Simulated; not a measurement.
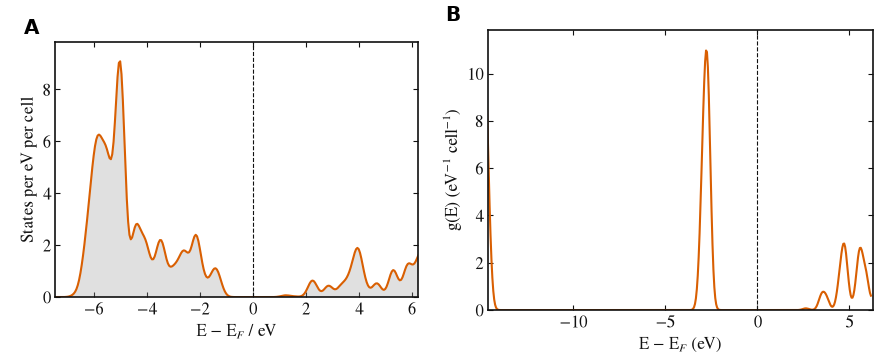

Two computed total densities of states (energies from the Fermi level, put mid-gap where there is a gap; curves built from the levels of the k mesh are broadened by Gaussians of 0.3 to 0.4 eV).

**Match each plot to its system.**
1. AgI, space group Fm-3m (No. 225), 2 atoms in the cell; PBE0, the program
2. KBr, space group R3m (No. 160), 2 atoms in the cell, zincblende type, shear (111) strain +4.5%; HSE06, the program

A is 1 (AgI: gap 2.5 eV, 2 atoms in the cell); B is 2 (KBr: gap 5.3 eV, 2 atoms in the cell).

Timing: of two timed runs behind this (inputs of 2 atoms), the shorter needed 44 s of wall time and the longer 2.8 min, on 2 to 4 threads of Arm Neoverse N1. The hosts were shared, and the program was a development build.
